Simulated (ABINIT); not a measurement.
**Geometry relaxation of NbAl3**

The run: geometry relaxation of NbAl3 (4 atoms in the cell). Method and program: Kohn-Sham DFT of a periodic cell, PBE with D3(BJ), JTH PAW PBE v2.0, no spin polarisation (ABINIT 10.8.3).

The structure derives from a Materials Project entry.

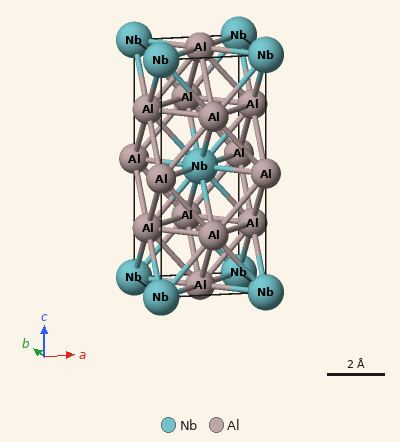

Fig. 1: The structure as given in the input (ball-and-stick view of the cell 2 times as large as that of the calculation, set on its symmetry axes, seen slightly off an axis). Near neighbours in the crystal (not all of them lie inside the picture): Nb has 12 Al at 2.71 to 2.88 Å; Al has 8 Al at 2.71 to 2.88 Å and 4 Nb at 2.71 to 2.88 Å.

The input
```python
import json, os
import numpy as np
from ase.optimize import BFGS
from ase.filters import FrechetCellFilter
from ase.units import GPa
from ase.calculators.mixing import SumCalculator
from dftd3.ase import DFTD3
from ase.calculators.abinit import Abinit, AbinitProfile
from ase import Atoms

atoms = Atoms(['Nb', 'Al', 'Al', 'Al'],
              cell=[[-1.9169829227, 1.9169829227, 4.2924503537], [1.9169829227, -1.9169829227, 4.2924503537], [1.9169829227, 1.9169829227, -4.2924503537]],
              scaled_positions=[[0.0, 0.0, 0.0], [0.25, 0.75, 0.5], [0.75, 0.25, 0.5], [0.5, 0.5, 0.0]],
              pbc=True)

profile = AbinitProfile(command='abinit', pp_paths=[os.path.abspath('pseudos')])
params = dict(
    pps='pawxml', xc='PBE',
    chksymtnons=0,
    tolsym=1e-05,
    ecut=435.3822,
    pawecutdg=870.7644,
    pawxcdev=0,
    kptopt=1,
    ngkpt=[6, 6, 6],
    nshiftk=1,
    shiftk=[0.0, 0.0, 0.0],
    ixc=11,
    nband=15,
    occopt=3,
    tsmear=0.05,
    nstep=100,
    tolvrs=1e-09,
    prtwf=0,
    prtden=0,
    ecutsm=0.5,
)

atoms.calc = SumCalculator([Abinit(profile=profile, directory='run', **params), DFTD3(method='pbe', damping='d3bj')])
opt = BFGS(FrechetCellFilter(atoms), trajectory='opt.traj')
converged = opt.run(fmax=0.05, steps=30)
print('converged', converged)
print('cell (A)', np.round(atoms.cell[:], 5).tolist())
energy = atoms.get_potential_energy()
forces = atoms.get_forces()
stress = atoms.get_stress()
print(f'energy {energy:.6f} eV')
print('forces (eV/A)')
print(np.round(forces, 5))
print('stress (GPa, Voigt, tension positive)', np.round(stress / GPa, 4))
json.dump(dict(energy=energy, forces=forces.tolist(), stress=stress.tolist(), cell=atoms.cell.tolist(), frac=atoms.get_scaled_positions(wrap=False).tolist()), open('results.json', 'w'))
```

File abinit.in
```
chksymtnons 0
ecut 435.3822 eV
ecutsm 0.5
ixc 11
kptopt 1
natom 4
nband 15
ngkpt
6 6 6
nshiftk 1
nsppol 1
nstep 100
occopt 3
pawecutdg 870.7644 eV
pawxcdev 0
prtden 0
prtwf 0
shiftk
0.0 0.0 0.0
tolsym 1e-05
tolvrs 1e-09
tsmear 0.05 eV
#Definition of the unit cell
acell
1.00000000000000 1.00000000000000 1.00000000000000 Angstrom
rprim
-1.90271105309927 1.90271105309927 4.25962067484100
1.90271105309927 -1.90271105309927 4.25962067484100
1.90271105309927 1.90271105309927 -4.25962067484100
chkprim 0 # Allow non-primitive cells
#Definition of the atom types
ntypat 2
znucl 13 41
#Enumerate different atomic species
typat
 2 1 1 1
pseudos "./pseudos/Al.GGA_PBE-JTH.xml,
./pseudos/Nb.GGA_PBE-JTH.xml"
#Definition of the atoms
xcart
0.00000000000000 0.00000000000000 0.00000000000000
3.59560278696038 0.00000000000000 4.02475823770109
0.00000000000000 3.59560278696038 4.02475823770109
0.00000000000000 0.00000000000000 8.04951647540217
chkexit 1 # abinit.exit file in the running directory terminates after the current SCF
```

Run on 1 thread of Arm Neoverse V1, 24 GiB of memory available, shared host.

Command:
```bash
python run.py
```

Output
```
Step          Energy          fmax
BFGS:    0    -1740.837955        0.289199
BFGS:    1    -1740.841630        0.251681
BFGS:    2    -1740.851215        0.011037
converged True
cell (A) [[-1.90271, 1.90271, 4.25962], [1.90271, -1.90271, 4.25962], [1.90271, 1.90271, -4.25962]]
energy -1740.851215 eV
forces (eV/A)
[[ 0.  0.  0.]
 [-0.  0.  0.]
 [ 0. -0. -0.]
 [-0.  0. -0.]]
stress (GPa, Voigt, tension positive) [-0.1147 -0.1147  0.0828 -0.     -0.      0.    ]
```

Trajectory as extended XYZ (Å, eV, eV/Å), 3 frames, from step=0 to step=2
```
4
Lattice="-1.9170 1.9170 4.2924 1.9170 -1.9170 4.2924 1.9170 1.9170 -4.2924" Properties=species:S:1:pos:R:3:forces:R:3 step=0 energy=-1740.83795
Nb    0.0000    0.0000    0.0000    0.0000   0.0000   0.0000
Al    1.9170    0.0000    2.1462    0.0000   0.0000   0.0000
Al    0.0000    1.9170    2.1462    0.0000   0.0000   0.0000
Al    0.0000    0.0000    4.2924    0.0000   0.0000   0.0000
4
Lattice="-1.9150 1.9150 4.2880 1.9150 -1.9150 4.2880 1.9150 1.9150 -4.2880" Properties=species:S:1:pos:R:3:forces:R:3 step=1 energy=-1740.84163
Nb    0.0000    0.0000    0.0000    0.0000   0.0000   0.0000
Al    1.9150    0.0000    2.1440    0.0000   0.0000   0.0000
Al    0.0000    1.9150    2.1440    0.0000   0.0000   0.0000
Al    0.0000    0.0000    4.2880    0.0000   0.0000   0.0000
4
Lattice="-1.9027 1.9027 4.2596 1.9027 -1.9027 4.2596 1.9027 1.9027 -4.2596" Properties=species:S:1:pos:R:3:forces:R:3 step=2 energy=-1740.85121
Nb    0.0000    0.0000    0.0000    0.0000   0.0000   0.0000
Al    1.9027    0.0000    2.1298    0.0000   0.0000   0.0000
Al    0.0000    1.9027    2.1298    0.0000   0.0000   0.0000
Al    0.0000    0.0000    4.2596    0.0000   0.0000   0.0000
```

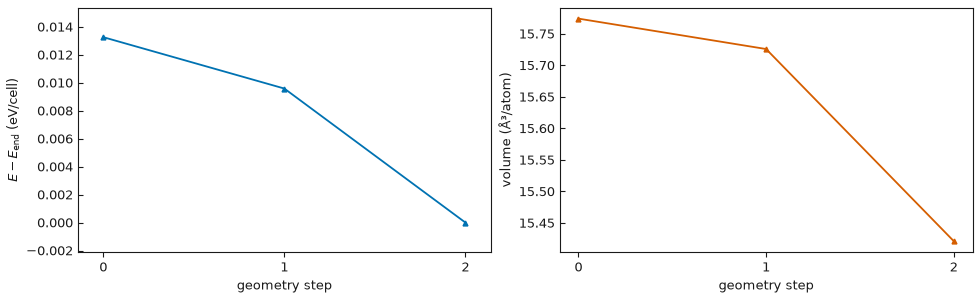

Fig. 2: Progress of the relaxation, step by step (steps are counted from 0).

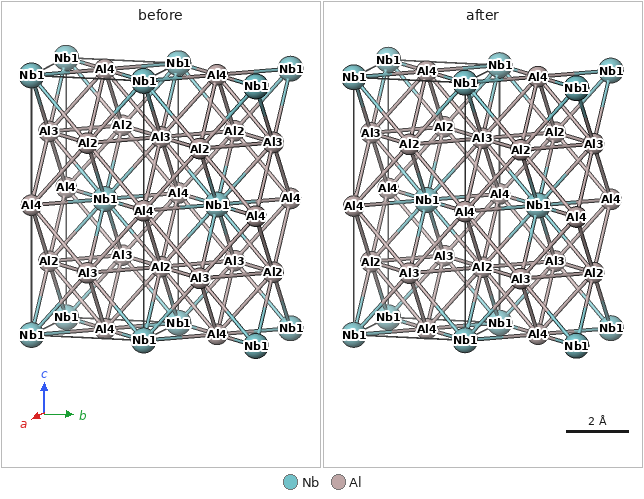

Fig. 3: Before (left) and after (right) the relaxation, at one scale (ball-and-stick view of the cell 2 times as large as that of the calculation, set on its symmetry axes, repeated 1 × 2 × 1, seen slightly off an axis). The energy falls by 13.3 meV per cell of the calculation in 2 geometry steps. All forces vanish by symmetry, so only the cell relaxes. The atoms keep their places relative to the cell (all moves are under 0.005 Å). Cell: a = b 3.834 → 3.805 Å (−0.7 %), c 8.585 → 8.519 Å (−0.8 %). Volume −2.2 %. Distances before and after: Al2–Al4 2.878 → 2.856 Å, Nb1–Al2 2.878 → 2.856 Å, Nb1–Al4 2.711 → 2.691 Å, Al2–Al3 2.711 → 2.691 Å. The space group stays I4/mmm (No. 139). (Atoms are counted from 1 in the order of the input.)

Results in brief

```json
{"quantity": "outcome", "value": "converged"}
{"quantity": "space group (tolerance 0.01 Å)", "value": "I4/mmm (139)"}
{"quantity": "electrons treated", "value": "22"}
{"quantity": "free energy", "value": "−1740.8513 eV"}
{"quantity": "dispersion energy", "value": "−1.8641 eV"}
{"quantity": "Fermi energy", "value": "11.309 eV"}
{"quantity": "gap on the k-point mesh", "value": "none (metallic)"}
{"quantity": "pressure", "value": "0.05 GPa"}
{"quantity": "final volume", "value": "61.68 Å³"}
{"quantity": "largest force (length of the vector) at the end", "value": "under 0.001 eV/Å"}
{"quantity": "final cell", "value": "a = 5.038 Å, b = 5.038 Å, c = 5.038 Å, α = 135.62°, β = 135.62°, γ = 64.56°"}
{"quantity": "wall time", "value": "89 s"}
{"quantity": "peak memory", "value": "0.13 GiB"}
```
